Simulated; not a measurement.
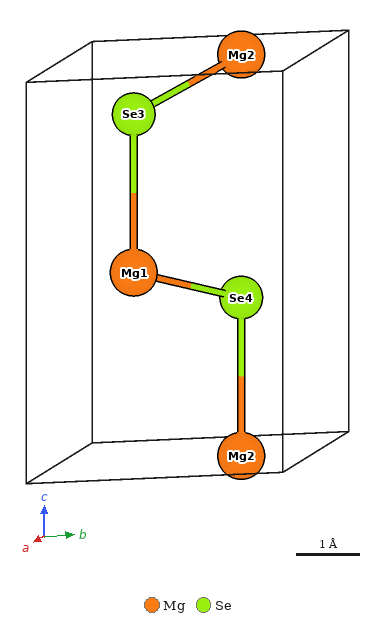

The structure (ball-and-stick view of the cell of the calculation, seen slightly off an axis; atoms are numbered from 1 in the order of the input). Near neighbours in the crystal (not all of them lie inside the picture): Mg has 4 Se at 2.55 Å; Se has 4 Mg at 2.55 Å.

**Single-point calculation, with input and output: MgSe**

The run: single-point calculation of MgSe (4 atoms in the cell). Method and program: DFT, LDA, plane waves, PAW, no spin polarisation.

The structure derives from a Materials Project entry. Some settings of this run were made unusual or wrong on purpose. Figures and captions count atoms from 1; the log counts them from 0 in places.

### Input file
```yaml
crystal:
  lattice:
    - [4.2477523737, 0.0, 0.0]
    - [-2.1238761869, 3.6786614646, 0.0]
    - [0.0, 0.0, 6.4765480442]
  atoms:
    - { symbol: Mg, position: [0.6666666667, 0.3333333333, 0.4827407323] }
    - { symbol: Mg, position: [0.3333333333, 0.6666666667, 0.9827407323] }
    - { symbol: Se, position: [0.6666666667, 0.3333333333, 0.8771196289] }
    - { symbol: Se, position: [0.3333333333, 0.6666666667, 0.3771196289] }
basis:
  ecutwfc: 520.0
kpoints:
  mp_grid: { grid: [6, 5, 5] }
hamiltonian:
  xc: lda
scf:
  occupations: { method: gaussian, width: 0.05 }
  max_iter: 100
output:
  forces: true
  eigenvalues: true
  stress: true
```

Run on 1 thread of Intel Xeon @ 2.50GHz (Skylake/Cascade Lake), 32 GiB of memory available, shared host.

Launch command:
```bash
dft run input.yaml --threads 1 --pin off --max-ram 2048MiB --backend cpu --events-out ev --progress --plain --runs-dir out
```

### What the program printed
```
Warning: crystal.symmetry: narrowed to the stabiliser of the k-point mesh — unitary ops 12 → 2; excluded 10 operations that carry a point of the 6×5×5 mesh (shift [0, 0, 0]) off the mesh (the run samples exactly the mesh kpoints.mp_grid names, as under crystal.symmetry.detect: false, and its converged state has the mesh's symmetry, not the crystal's; ε∞, the Born charges and the force constants of a linear response (`dielectric:` by the response, `phonons.method: dfpt`) are averaged over those of the crystal's operations that the state keeps within a tolerance, where `mesh_tensors`, `unaveraged_element` or `gamma_mean_max_change_ev_ang2` stands beside them; a row that `dielectric.field_direction` solves alone is averaged likewise, with nothing beside; a Γ-centred mesh of equal divisions is mapped onto itself by every operation and keeps the whole group, as does a half-shifted one under kpoints.further_shifts: images)
Engine: dft, x86_64-unknown-linux-gnu
Pseudopotentials: kind: paw
Pseudopotential: Mg, paw, valence charge 10, recommended cutoff 420 eV (normal), Mg.paw
Pseudopotential: Se, paw, valence charge 16, recommended cutoff 420 eV (normal), Se.paw
Functional definition: SPW92
  exchange = slater_x
  correlation = pw_c
Crystal: 4 atoms, lattice volume = 101.203 Å³
Basis set: ecut = 520 eV, 2683 PW (Γ)
Bands: 32, of which v1, the nominal top of the filled ones, is band 26 counted from 1 (25 counted from 0)
Symmetry: 2 space group operations
k-points: 48 of 150 (time reversal used)
Non-local potential: Mg, projectors of the file, l = 0: 3, l = 1: 2, l = 2: 1
Non-local potential: Se, projectors of the file, l = 0: 2, l = 1: 2, l = 2: 3, l = 3: 1
PAW form: soft (Blöchl's): semilocal exchange-correlation on the pseudo side does not see the compensation charge
PAW frozen core: Mg, regenerated for the run's functional, and the local potential with it (the file was generated under x = pbe(κ = 0.804, μ = 0.2195149727645171), c = pbe(β = 0.06672455060314922))
PAW frozen core: Se, regenerated for the run's functional, and the local potential with it (the file was generated under x = pbe(κ = 0.804, μ = 0.2195149727645171), c = pbe(β = 0.06672455060314922))
PAW one-centre angular grid: Mg, 110 points (default); XC on 64 Gauss nodes
PAW one-centre angular grid: Se, 590 points (default); XC on 64 Gauss nodes
Initial density: superposition of atomic densities (neutral atoms: chi_scale 0, normalization atom), corrected by the library's trained network
Initial wavefunctions: pseudopotential atomic-orbital guess
Functional: x = slater, c = lda
SCF iter   1: F=—  HF=-14574.684475 eV  |F-HF|=—  |Δ(HF+E_count)|=         —  Δρ=5.48e-3  dr2=1.20e-2  ethr=1.77e-3  ⟨swp⟩=6.4  Hψ=6919  notcnv=0
preconditioner: auto → Resta (q_TF=auto, 2.442 Å⁻¹)  ε∞=3.2  [insulator: Δε(μ)=2.286 eV  Ē_g=10.039 eV  σ=0.050 eV  W_gap=1.00  n_scr=22 (ndim 8)  ℏωp=14.8 eV  f_vac=0.109  D(μ)=0.00/eV (n_scr^D=0)  ε∞_Penn≈3.2]
SCF iter   2: F=—  HF=-14574.676366 eV  |F-HF|=—  |Δ(HF+E_count)|=   8.11e-3  Δρ=2.48e-3  dr2=3.35e-3  ethr=2.31e-5  ⟨swp⟩=2.0  Hψ=3368  notcnv=0  defer=70
SCF iter   3: F=—  HF=-14574.675516 eV  |F-HF|=—  |Δ(HF+E_count)|=   8.50e-4  Δρ=6.66e-4  dr2=3.95e-4  ethr=6.43e-6  ⟨swp⟩=2.0  Hψ=2317  notcnv=0  defer=31
automatic band count: iteration 3 solves 31 bands in place of 32: the levels show a gap, and the empty bands left out lie too high to hold charge; the band table lists the bands solved (type scf.n_extra_bands for more)
SCF iter   4: F=—  HF=-14574.675485 eV  |F-HF|=—  |Δ(HF+E_count)|=   3.08e-5  Δρ=7.80e-5  dr2=6.50e-6  ethr=7.60e-7  ⟨swp⟩=2.0  Hψ=1734  notcnv=0  defer=31
SCF iter   5: F=—  HF=-14574.675480 eV  |F-HF|=—  |Δ(HF+E_count)|=   4.41e-6  Δρ=4.14e-5  dr2=1.36e-6  ethr=1.25e-8  ⟨swp⟩=2.0  Hψ=2605  notcnv=0  defer=31
SCF iter   6: F=-14574.675482 eV  HF=-14574.675482 eV  |F-HF|=3.52e-8  |Δ(HF+E_count)|=   1.10e-6  Δρ=6.31e-6  dr2=7.60e-8  ethr=1.92e-10  ⟨swp⟩=5.4  Hψ=6499  notcnv=0
SCF 1 converged in 6 iterations: F = -14574.675482 eV  dr2 = 7.60e-8
  greatest PAW one-centre occupation: 1.000 electrons in one spin orbital (limit 2), on the Mg atom at site 1 (counted from 0), in its partial waves of l = 1
```

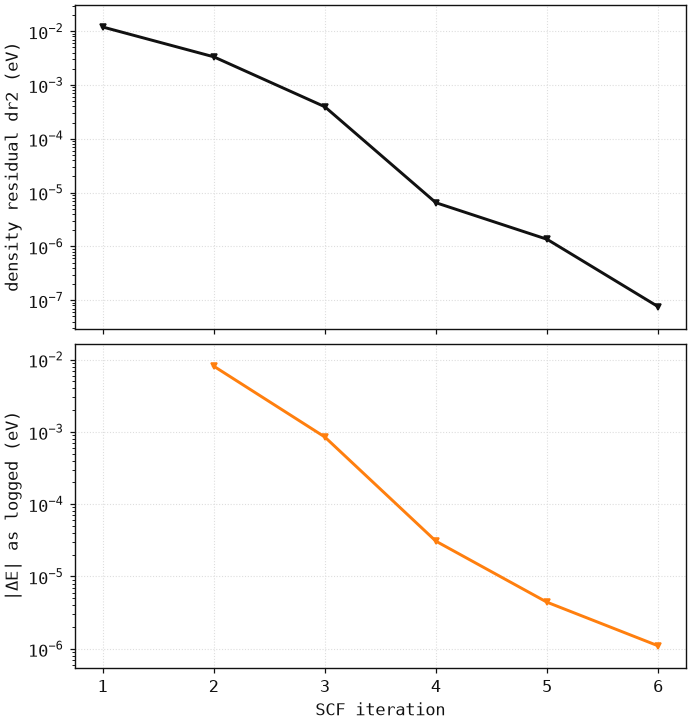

Convergence of the self-consistent field: density residual dr2 and size of the energy change against the SCF iteration. The residual falls at every step.

```
SCF converged after 6 iterations
Free energy (F): -14574.675482 eV
Harris-Foulkes:  -14574.675482 eV  (|F-HF|=3.52e-8)
Internal energy: -14574.675482 eV  (E = F + TS)
E sigma→0 (E₀):  -14574.675482 eV
Fermi energy:    5.754115 eV
--- Per-component energies (eV) ---
  E_band       = -1541.964453
  E_kinetic    = 394.505708
  E_local      = -8751.772629  (includes V_loc(G=0)·N_el)
  E_nonlocal   = -987.658347
  E_hartree    = 3852.815808
  E_xc         = -266.939517
  E_vxc        = -274.691561  (∫ρ·V_xc dr)
  E_paw        = -4195.255928  (= ΣΔE_a)
  E_vpaw       = 372.012813  (= ΣTr[D̂ρ^β])
  E_aug_tail   = -0.000436  (compensation charges beyond the density's cutoff)
  E_ewald      = -4625.105823
  E_core_change = 4.735683  (= ΣΔE_core)
  E_smearing   = -0.000000  (= −TS)
  E_closure    = -0.000000  (closes the sum)
  Σ components = -14574.675482   (vs F -14574.675482, Δ=0.00e0)
--- Forces (eV/Å), atoms counted from 1 ---
  atom   1  Mg    -0.00018339    -0.00003065     0.04712242
  atom   2  Mg     0.00018339     0.00003065     0.04712242
  atom   3  Se    -0.00049312    -0.00011212    -0.04717521
  atom   4  Se     0.00049312     0.00011212    -0.04717521
  max |Σ_I F_I| component: 1.06e-4 eV/Å
--- Stress (GPa, compression-positive) ---
       -0.628394      -0.013445       0.000000
       -0.013445      -0.617599       0.000000
        0.000000       0.000000       0.611273
  P = ⅓ Tr σ = -0.2116 GPa (-2.116 kbar)
--- Band table (eV; the first three rows and the last of 48) ---
  k-point 0: bands = ["-69.3356", "-69.3355", "-41.4566", "-41.4566", "-41.4566", "-41.4566", "-41.4458", "-41.4454", "-41.4443", "-41.4441", "-41.4441", "-41.4439", "-36.7689", "-36.7665", "-36.7609", "-36.7608", "-36.7604", "-36.7603", "-7.5262", "-6.8018", "1.0209", "3.6159", "3.6160", "4.1855", "4.1856", "4.6073", "6.9009", "7.8651", "10.8438", "10.8438", "12.0211"]
  k-point 1: bands = ["-69.3356", "-69.3355", "-41.4566", "-41.4566", "-41.4566", "-41.4566", "-41.4458", "-41.4455", "-41.4443", "-41.4441", "-41.4441", "-41.4439", "-36.7687", "-36.7667", "-36.7609", "-36.7608", "-36.7605", "-36.7604", "-7.4658", "-6.8818", "1.2592", "3.6659", "3.6659", "3.9640", "4.1264", "4.1265", "7.5077", "7.9978", "10.8131", "10.8131", "11.7242"]
  k-point 2: bands = ["-69.3355", "-69.3355", "-41.4566", "-41.4566", "-41.4566", "-41.4566", "-41.4457", "-41.4456", "-41.4442", "-41.4441", "-41.4440", "-41.4440", "-36.7681", "-36.7673", "-36.7608", "-36.7606", "-36.7606", "-36.7605", "-7.3003", "-7.0785", "1.9222", "2.8860", "3.8009", "3.8009", "3.9765", "3.9766", "8.2651", "8.2909", "10.8973", "10.8973", "11.2281"]
  k-point 47: bands = ["-69.3355", "-69.3355", "-41.4564", "-41.4564", "-41.4563", "-41.4563", "-41.4456", "-41.4456", "-41.4442", "-41.4442", "-41.4440", "-41.4440", "-36.7678", "-36.7676", "-36.7619", "-36.7618", "-36.7612", "-36.7610", "-6.8606", "-6.7832", "1.0296", "1.1933", "2.8745", "3.2100", "3.5093", "3.9030", "8.4188", "8.8558", "9.9720", "10.4444", "11.6432"]
```

### Outcome

```json
{"quantity": "outcome", "value": "converged"}
{"quantity": "space group (tolerance 0.01 Å)", "value": "P6₃mc (186)"}
{"quantity": "electrons treated", "value": "52"}
{"quantity": "free energy", "value": "−14574.6755 eV"}
{"quantity": "Fermi energy", "value": "5.754 eV"}
{"quantity": "gap on the k-point mesh", "value": "2.29 eV"}
{"quantity": "pressure", "value": "−0.21 GPa"}
{"quantity": "largest force (length of the vector)", "value": "0.047 eV/Å"}
{"quantity": "wall time", "value": "14 s"}
{"quantity": "peak memory", "value": "0.44 GiB"}
```

The input was spoiled on purpose: a mesh that breaks the symmetry (`kpoints.mp_grid.grid`). It hardly changed the energy here: the run converged to that of the sound run within 1 meV per atom. Warnings of the run: the k-point mesh lowers the symmetry that the run can use.
